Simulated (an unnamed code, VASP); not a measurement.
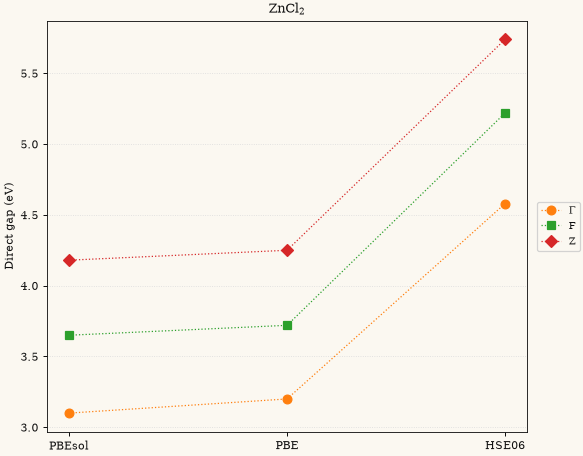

Direct gap at each named k point, by several methods on one cell of ZnCl₂, space group R-3m, 3 atoms in the primitive cell; a = 3.774 Å, c = 17.765 Å (hexagonal axes). All runs are without spin-orbit coupling and carry no moments. In reduced coordinates of the cell that was run, F is (0.5, 0.5, 0) and Z is (0.5, 0.5, 0.5). The cell is at −6 GPa in PBE. In some of the methods the smallest gap is indirect or lies off these points.

Q: Does HSE06 open these direct gaps by one amount over PBE?

A: The shifts are +1.38 eV at Γ, +1.50 eV at F and +1.49 eV at Z, and at points that aren't plotted +1.55 eV (L): over the named points that both runs hold, a spread of 0.17 eV on a mean of 1.48 eV, so one shift describes them well.

Q: How do the methods rank at Γ?

A: From low to high: PBEsol 3.10, PBE 3.20, HSE06 4.58 eV.

```csv
method,program,Γ (eV),F (eV),Z (eV)
PBEsol,VASP,3.10,3.65,4.18
PBE,unnamed code,3.20,3.72,4.25
HSE06,unnamed code,4.58,5.22,5.74
```

Settings. PBEsol: VASP PAW PBE potentials, release 64 (Zn, Cl), 8×8×8 k mesh, 520 eV cutoff, Gaussian smearing of 0.02 eV (VASP). PBE: unnamed-code PAW, 8×8×8 k mesh, 420 eV cutoff, Fermi-Dirac smearing of 0.05 eV (unnamed code). HSE06: HSE06 with D3(BJ) dispersion, unnamed-code PAW, 4×4×4 k mesh, 420 eV cutoff, Fermi-Dirac smearing of 0.02 eV (unnamed code).

These are three of the 4 methods that were run on this cell. The runs come from different programs and meshes, which adds differences of its own. The cell's inner coordinates are idealised or old. PBEsol and HSE06: the PAW data sets were made with another functional. LDA, GGA and most meta-GGA functionals understate gaps. HSE06: the k mesh is coarse, so the values aren't converged, least of all with exact exchange. Over all k points computed the smallest gap is 3.03 eV in PBEsol and 3.14 eV in PBE, from the valence top at a point off the named ones to the conduction bottom at Γ. In reduced coordinates of the cell that was run, L is (0.5, 0, 0).

Wall times: PBE single point in the unnamed code, 3.4 s on 2 threads. Between them, the runs used 1 to 2 threads of various Intel Xeon processors. Each time covers all that its run computed. The hosts were shared with other jobs. The unnamed code was a development build.
